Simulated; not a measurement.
**What a change does: geometry relaxation on Al₁₈As₁₇**

System: Al₁₈As₁₇ (defect cell, 35 atoms in the cell, total charge +1).
Method of the first run: DFT PBE, scalar-relativistic, plane waves, PAW, no spin polarisation.

The structure derives from a Materials Project entry. Text and figures count atoms from 1; the logs count them from 0 in places.

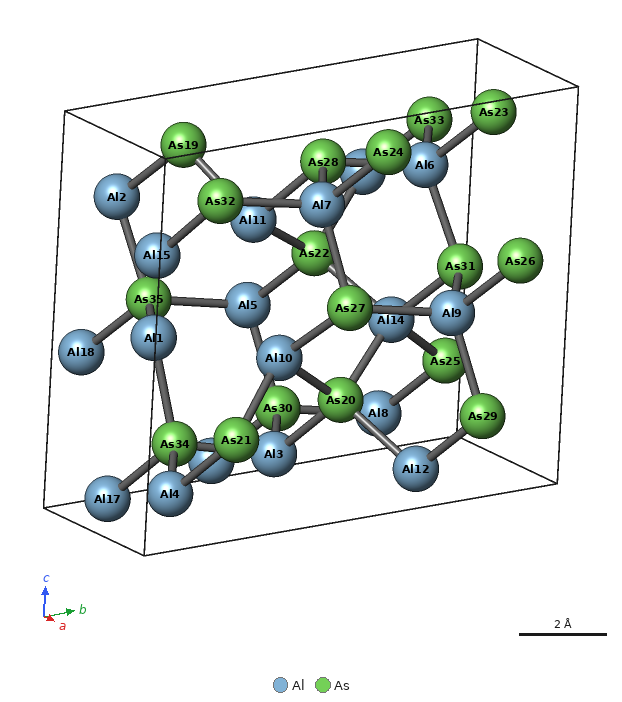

Figure 1. The input geometry (ball-and-stick view of the cell of the calculation, seen slightly off an axis; atoms are numbered from 1 in the order of the input). An atom can appear more than once, as a periodic image. Near neighbours in the periodic cell (some may lie outside the picture): Al has 3 As at 2.50 to 2.55 Å; Al has 4 As at 2.47 to 2.53 Å; As has 4 Al at 2.47 to 2.55 Å.

The input, the first run:
```yaml
crystal:
  lattice:
    - [0.0, -7.0003498244, 6.6411715278]
    - [6.0624807833, 3.5001749122, 6.6411715278]
    - [-6.0624807833, 3.5001749122, 6.6411715278]
  atoms:
    - { symbol: Al, position: [0.4596048324, 0.1310946853, 0.4604067875] }
    - { symbol: Al, position: [0.1087080716, 0.1112584474, 0.7770670535] }
    - { symbol: Al, position: [0.4442913579, 0.443958033, 0.1088218871] }
    - { symbol: Al, position: [0.7766475229, 0.1115225485, 0.1089565349] }
    - { symbol: Al, position: [0.1094996461, 0.4443614336, 0.4436695128] }
    - { symbol: Al, position: [0.4440172608, 0.7757506784, 0.7771156476] }
    - { symbol: Al, position: [0.7773442916, 0.4446096248, 0.7772035157] }
    - { symbol: Al, position: [0.1104785732, 0.7777015786, 0.1101400374] }
    - { symbol: Al, position: [0.7770517635, 0.7766945986, 0.4437141867] }
    - { symbol: Al, position: [0.7108526667, 0.3774792112, 0.3950944393] }
    - { symbol: Al, position: [0.3996349317, 0.3744029651, 0.7065989409] }
    - { symbol: Al, position: [0.7228316736, 0.7224754955, 0.0545659367] }
    - { symbol: Al, position: [0.0553489839, 0.3899299781, 0.0544817458] }
    - { symbol: Al, position: [0.3896194613, 0.7269151687, 0.3892996875] }
    - { symbol: Al, position: [0.70623212, 0.0669005772, 0.7089565731] }
    - { symbol: Al, position: [0.0550608171, 0.7221155211, 0.7223476894] }
    - { symbol: Al, position: [0.3896669475, 0.0569507959, 0.0597944394] }
    - { symbol: Al, position: [0.0596241363, 0.0569897596, 0.389303749] }
    - { symbol: As, position: [0.2383078114, 0.2344999983, 0.9008269621] }
    - { symbol: As, position: [0.5674623367, 0.5687615315, 0.2375133011] }
    - { symbol: As, position: [0.9014350226, 0.2347611172, 0.2375552066] }
    - { symbol: As, position: [0.2383384515, 0.5683671972, 0.5671214127] }
    - { symbol: As, position: [0.5671996766, 0.9052676043, 0.9010825701] }
    - { symbol: As, position: [0.9019103129, 0.5690632439, 0.901567111] }
    - { symbol: As, position: [0.2356512686, 0.9029711492, 0.2355242297] }
    - { symbol: As, position: [0.9012491521, 0.9054425711, 0.5671166073] }
    - { symbol: As, position: [0.8429268667, 0.5101625633, 0.5125848736] }
    - { symbol: As, position: [0.5126820425, 0.5089311584, 0.8419210559] }
    - { symbol: As, position: [0.8465542073, 0.8471728682, 0.1794262845] }
    - { symbol: As, position: [0.179946869, 0.5137637389, 0.179363391] }
    - { symbol: As, position: [0.5148677384, 0.8563649234, 0.5150246723] }
    - { symbol: As, position: [0.841889653, 0.1798940765, 0.8421060593] }
    - { symbol: As, position: [0.1796717692, 0.8468894902, 0.846237784] }
    - { symbol: As, position: [0.5147144213, 0.1820347547, 0.1903699167] }
    - { symbol: As, position: [0.1890725282, 0.1821567711, 0.5149522468] }
  host:
    lattice:
      - [4.0416538556, 0.0, 0.0]
      - [-2.0208269278, 3.5001749122, 0.0]
      - [0.0, 0.0, 6.6411715278]
    atoms:
      - { symbol: Al, position: [0.3333333333, 0.6666666667, 0.0006951207] }
      - { symbol: Al, position: [0.6666666667, 0.3333333333, 0.5006951207] }
      - { symbol: As, position: [0.3333333333, 0.6666666667, 0.3753048793] }
      - { symbol: As, position: [0.6666666667, 0.3333333333, 0.8753048793] }
total_charge: 1
basis:
  ecutwfc: 420
  xc_grid: 2
kpoints:
  mp_grid: { grid: [2, 2, 2], shift: [0.5, 0.5, 0.5] }
hamiltonian:
  xc: pbe
scf:
  occupations: { method: gaussian, width: 0.01 }
output:
  forces: true
  stress: false
  eigenvalues: true
  charged_corrections:
    defect_position: [0.56954607, 0.23621274, 0.56954607]
    epsilon: [[11.2462, 0.0, 0.0], [0.0, 11.2462, 0.0], [0.0, 0.0, 12.0316]]
  write_density: true
  write_potential: true
  elf: true
  volumetric_format: npy
relax:
  adjacent_minimum: "off"
  f_tol: 0.025
  max_steps: 45
```

Command:
```bash
dft run input.yaml --threads 4 --pin off --max-ram 10240MiB --backend cpu --events-out ev --progress --plain --runs-dir out
```

Hardware: 4 threads of Arm Neoverse V2, 24 GiB of memory available, shared host.

Output, shortened to warnings, some set-up lines, iterations and results (the first run):
```
Basis set: ecut = 420 eV, 16469 PW (Γ), exchange–correlation on 144×144×144 points (8 copies of the dense FFT grid, shifted against one another)
Symmetry: 1 space group operations
k-points: 4 of 8 (time reversal used)
Initial density: superposition of atomic densities (neutral atoms scaled as one to the charged cell's electrons: chi_scale 0, normalization atom), corrected by the library's trained network
[...]
SCF iter   1: F=—  HF=-92249.514324 eV  |F-HF|=—  |Δ(HF+E_count)|=         —  Δρ=6.99e-3  dr2=1.26e0  ethr=1.77e-3  ⟨swp⟩=6.2  Hψ=2905  notcnv=0  defer=61
SCF iter   2: F=—  HF=-92249.200861 eV  |F-HF|=—  |Δ(HF+E_count)|=   3.13e-1  Δρ=3.30e-3  dr2=2.01e-1  ethr=4.09e-4  ⟨swp⟩=4.0  Hψ=1292  notcnv=0  defer=116
SCF iter   3: F=—  HF=-92249.127023 eV  |F-HF|=—  |Δ(HF+E_count)|=   7.38e-2  Δρ=1.39e-3  dr2=2.18e-2  ethr=6.54e-5  ⟨swp⟩=4.0  Hψ=1304  notcnv=0  defer=116
SCF iter   4: F=—  HF=-92249.118658 eV  |F-HF|=—  |Δ(HF+E_count)|=   8.36e-3  Δρ=4.18e-4  dr2=2.22e-3  ethr=7.07e-6  ⟨swp⟩=3.0  Hψ=1298  notcnv=0  defer=116
SCF iter   5: F=—  HF=-92249.118214 eV  |F-HF|=—  |Δ(HF+E_count)|=   4.44e-4  Δρ=1.20e-4  dr2=1.90e-4  ethr=7.22e-7  ⟨swp⟩=2.0  Hψ=979  notcnv=0  defer=116
[... 72 lines ...]
SCF iter   5: F=—  HF=-92249.317463 eV  |F-HF|=—  |Δ(HF+E_count)|=   2.01e-4  Δρ=2.03e-5  dr2=6.32e-6  ethr=1.23e-8  ⟨swp⟩=2.0  Hψ=1256  notcnv=0  defer=116
SCF iter   6: F=—  HF=-92249.317463 eV  |F-HF|=—  |Δ(HF+E_count)|=   2.14e-7  Δρ=7.31e-6  dr2=9.22e-7  ethr=2.05e-9  ⟨swp⟩=2.0  Hψ=1256  notcnv=0  defer=116
SCF iter   7: F=-92249.317464 eV  HF=-92249.317464 eV  |F-HF|=8.14e-8  |Δ(HF+E_count)|=   8.07e-7  Δρ=2.23e-6  dr2=8.72e-8  ethr=3.25e-11  ⟨swp⟩=13.0  Hψ=5248  notcnv=0
SCF 10 converged in 7 iterations: F = -92249.317464 eV  dr2 = 8.72e-8
relax step  10: F+E_penalty+E_count = -92249.31746382 eV  Δ(F+E_penalty+E_count) = -6.809e-4 eV  max|allowed force component| = 1.202e-2 eV/Å  Δτ_max = 0.0387 Å  (7 SCF …
SCF converged after 7 iterations
Free energy (F): -92249.317464 eV
Harris-Foulkes:  -92249.317464 eV  (|F-HF|=8.14e-8)
Internal energy: -92249.317464 eV  (E = F + TS)
E sigma→0 (E₀):  -92249.317464 eV
Fermi energy:    6.110702 eV
--- Per-component energies (eV) ---
  E_band       = -4730.242867
  E_kinetic    = 2139.502160
  E_local      = -37823.880705  (includes V_loc(G=0)·N_el)
  E_nonlocal   = -11211.791583
  E_hartree    = 20072.119192
  E_xc         = -2041.621804
  E_vxc        = -1842.580255  (∫ρ·V_xc dr)
  E_paw        = -39618.449614  (= ΣΔE_a)
  E_vpaw       = 3864.265400  (= ΣTr[D̂ρ^β])
  E_aug_tail   = 0.000105  (compensation charges beyond the density's cutoff)
  E_ewald      = -23765.195215
  E_smearing   = -0.000000  (= −TS)
  E_closure    = -0.000000  (closes the sum)
  E_deformation_potential = 12.092906  (in the stress; not in F)
  Σ components = -92249.317464   (vs F -92249.317464, Δ=0.00e0)
--- Forces (eV/Å), atoms counted from 1 ---
  atom   1  Al     0.00670938    -0.00567216     0.00618152
  atom   2  Al    -0.00072224    -0.00029330     0.00041770
  atom   3  Al     0.00258643     0.00092321    -0.00416529
  atom   4  Al    -0.00102616    -0.00191945    -0.00577680
  atom   5  Al    -0.00144852    -0.00455499     0.00059763
  atom   6  Al     0.00079334     0.00020420     0.00084230
  atom   7  Al    -0.00340615     0.00533116    -0.01111414
  atom   8  Al    -0.00145151     0.00034333    -0.00175076
  atom   9  Al     0.00417600     0.00522345    -0.00128396
  atom  10  Al     0.01202284    -0.00108682    -0.00041625
  atom  11  Al     0.00227951    -0.01174055     0.00040974
  atom  12  Al     0.00152700     0.00013700    -0.00065932
  atom  13  Al     0.00366781    -0.00146220     0.00164580
  atom  14  Al    -0.00187394     0.00293936    -0.00089678
  atom  15  Al    -0.00103832     0.00499789    -0.00127835
  atom  16  Al     0.00163599    -0.00260388     0.00058965
  atom  17  Al     0.00101086    -0.00138325    -0.00345121
  atom  18  Al    -0.00360471     0.00025919     0.00021168
  atom  19  As    -0.00221464     0.00183186    -0.00026557
  atom  20  As    -0.00301062    -0.00111972     0.00000980
  atom  21  As    -0.00526757     0.00448338    -0.00105510
  atom  22  As     0.00171243     0.00770025    -0.00199338
  atom  23  As    -0.00131484    -0.00245869     0.00267121
  atom  24  As     0.00130219    -0.00182750     0.00630100
  atom  25  As     0.00290051    -0.00170549     0.00157965
  atom  26  As    -0.00290782    -0.00111917    -0.00022274
  atom  27  As    -0.00557381     0.00279826    -0.00278866
  atom  28  As     0.00033412     0.00124140     0.00652169
  atom  29  As    -0.00010072    -0.00053706     0.00361958
[...]
```

The input of the second run differs as follows (lines with − go, lines with + come):
```diff
-total_charge: 1
+total_charge: -1
-  write_density: true
-  write_potential: true
-  elf: true
-  volumetric_format: npy
```

Predict how the results change.

The total energies belong to different systems, so their difference says nothing on which is more stable or more accurate. The gap on the mesh goes from 1.25 to 0.45 eV. A charged cell is computed with a uniform neutralising background, so its energy and pressure depend on the cell and aren't those of a real crystal. The SCF takes 22 iterations over all geometry steps against 62. On the same kind of shared host the second run took about 0.35 times as long.

Output, shortened to warnings, some set-up lines, iterations and results (the second run):
```
Basis set: ecut = 420 eV, 16469 PW (Γ), exchange–correlation on 144×144×144 points (8 copies of the dense FFT grid, shifted against one another)
Symmetry: 1 space group operations
k-points: 4 of 8 (time reversal used)
Initial density: superposition of atomic densities (neutral atoms scaled as one to the charged cell's electrons: chi_scale 0, normalization atom), corrected by the library's trained network
[...]
SCF iter   1: F=—  HF=-92236.598348 eV  |F-HF|=—  |Δ(HF+E_count)|=         —  Δρ=8.72e-3  dr2=1.95e0  ethr=1.77e-3  ⟨swp⟩=6.2  Hψ=2922  notcnv=0  defer=55
SCF iter   2: F=—  HF=-92236.089220 eV  |F-HF|=—  |Δ(HF+E_count)|=   5.09e-1  Δρ=3.95e-3  dr2=2.67e-1  ethr=6.30e-4  ⟨swp⟩=3.0  Hψ=929  notcnv=0  defer=120
SCF iter   3: F=—  HF=-92235.984829 eV  |F-HF|=—  |Δ(HF+E_count)|=   1.04e-1  Δρ=1.49e-3  dr2=2.13e-2  ethr=8.62e-5  ⟨swp⟩=4.0  Hψ=1288  notcnv=0  defer=120
SCF iter   4: F=—  HF=-92235.977719 eV  |F-HF|=—  |Δ(HF+E_count)|=   7.11e-3  Δρ=4.34e-4  dr2=2.10e-3  ethr=6.86e-6  ⟨swp⟩=3.0  Hψ=1229  notcnv=0  defer=120
SCF iter   5: F=—  HF=-92235.977639 eV  |F-HF|=—  |Δ(HF+E_count)|=   7.93e-5  Δρ=1.28e-4  dr2=2.84e-4  ethr=6.78e-7  ⟨swp⟩=2.0  Hψ=1348  notcnv=0  defer=120
[... 20 lines ...]
SCF iter   1: F=—  HF=-92236.138094 eV  |F-HF|=—  |Δ(HF+E_count)|=         —  Δρ=3.67e-6  dr2=1.81e-7  ethr=5.72e-11  ⟨swp⟩=1.5  Hψ=1787  notcnv=0
SCF iter   2: F=—  HF=-92236.137731 eV  |F-HF|=—  |Δ(HF+E_count)|=   3.63e-4  Δρ=2.41e-6  dr2=8.63e-8  ethr=3.23e-11  ⟨swp⟩=3.0  Hψ=2339  notcnv=0
SCF iter   3: F=-92236.137731 eV  HF=-92236.137731 eV  |F-HF|=2.40e-8  |Δ(HF+E_count)|=   6.11e-8  Δρ=1.25e-6  dr2=2.55e-8  ethr=2.79e-11  ⟨swp⟩=2.0  Hψ=1936  notcnv=0
SCF 4 converged in 3 iterations: F = -92236.137731 eV  dr2 = 2.55e-8
relax step   4: F+E_penalty+E_count = -92236.13773086 eV  Δ(F+E_penalty+E_count) = -3.519e-8 eV  max|allowed force component| = 2.178e-2 eV/Å  Δτ_max = 0.0000 Å  (3 SCF …
SCF converged after 3 iterations
Free energy (F): -92236.137731 eV
Harris-Foulkes:  -92236.137731 eV  (|F-HF|=2.40e-8)
Internal energy: -92236.137731 eV  (E = F + TS)
E sigma→0 (E₀):  -92236.137731 eV
Fermi energy:    6.737686 eV
--- Per-component energies (eV) ---
  E_band       = -4718.216338
  E_kinetic    = 2152.700321
  E_local      = -37461.032387  (includes V_loc(G=0)·N_el)
  E_nonlocal   = -11210.923613
  E_hartree    = 19897.087569
  E_xc         = -2056.477605
  E_vxc        = -1861.691076  (∫ρ·V_xc dr)
  E_paw        = -39616.294330  (= ΣΔE_a)
  E_vpaw       = 3868.558376  (= ΣTr[D̂ρ^β])
  E_aug_tail   = 0.000105  (compensation charges beyond the density's cutoff)
  E_ewald      = -23941.197791
  E_smearing   = -0.000000  (= −TS)
  E_closure    = -0.000000  (closes the sum)
  E_deformation_potential = -12.092906  (in the stress; not in F)
  Σ components = -92236.137731   (vs F -92236.137731, Δ=0.00e0)
--- Forces (eV/Å), atoms counted from 1 ---
  atom   1  Al     0.00163448     0.00119928    -0.01411169
  atom   2  Al    -0.00638004     0.00195308    -0.00720278
  atom   3  Al     0.00490570     0.00863408    -0.00379829
  atom   4  Al    -0.00435942    -0.00727344    -0.00387595
  atom   5  Al     0.00905698     0.00753293    -0.00377713
  atom   6  Al    -0.00435030     0.00677520    -0.00558621
  atom   7  Al     0.00034124     0.00200865     0.02178000
  atom   8  Al    -0.00128059     0.00006531    -0.00307467
  atom   9  Al     0.00017205    -0.01255444    -0.00340635
  atom  10  Al     0.02055189    -0.00680411     0.00223714
  atom  11  Al     0.00238805     0.01813668     0.00545640
  atom  12  Al     0.00016562    -0.01837120     0.01165051
  atom  13  Al     0.01685295     0.01210802     0.01165185
  atom  14  Al     0.00985121     0.00190820    -0.02044186
  atom  15  Al    -0.01899723    -0.00944905     0.00282168
  atom  16  Al    -0.02055183     0.01050720     0.01012180
  atom  17  Al    -0.01140897     0.00360553    -0.01433321
  atom  18  Al     0.00120000    -0.01626229    -0.01980113
  atom  19  As    -0.00867688    -0.00062501    -0.00784785
  atom  20  As     0.00521796     0.00334168    -0.00410270
  atom  21  As     0.00087293    -0.01008053    -0.00224661
  atom  22  As     0.01171331     0.00243184    -0.00604169
  atom  23  As    -0.00565930     0.00712147    -0.00848478
  atom  24  As    -0.00145848     0.00150314     0.00025503
  atom  25  As    -0.00051726    -0.00021557     0.01226604
  atom  26  As     0.00353465    -0.01019113    -0.00456482
  atom  27  As    -0.00099388     0.00151430     0.01037463
  atom  28  As    -0.00160883     0.00079144     0.00731971
  atom  29  As     0.00064058    -0.00443584    -0.00279186
[...]
```

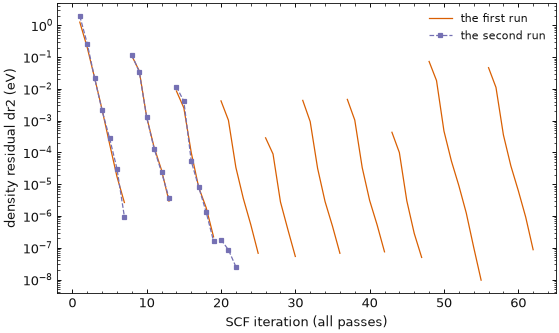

Figure 2. Convergence of the two runs: density residual dr2 against the SCF iteration. A break in a curve parts two SCF passes. The first run takes 62 iterations in all, and the second run takes 22.

The two runs side by side:

| quantity | the first run | the second run |
| --- | --- | --- |
| outcome | converged | converged |
| free energy per atom (eV) | −2635.6948 | −2635.3182 |
| gap on the mesh (eV) | 1.25 | 0.45 |
| largest force (eV/Å) | 0.013 | 0.026 |
| SCF iterations | 62 | 22 |
| irreducible k-points | 4 | 4 |
| wall time (shared host) | 4.9 min | 1.7 min |

For both runs: The cell is charged and computed with a neutralising background, so its energy and pressure depend on the cell and aren't those of a real crystal.
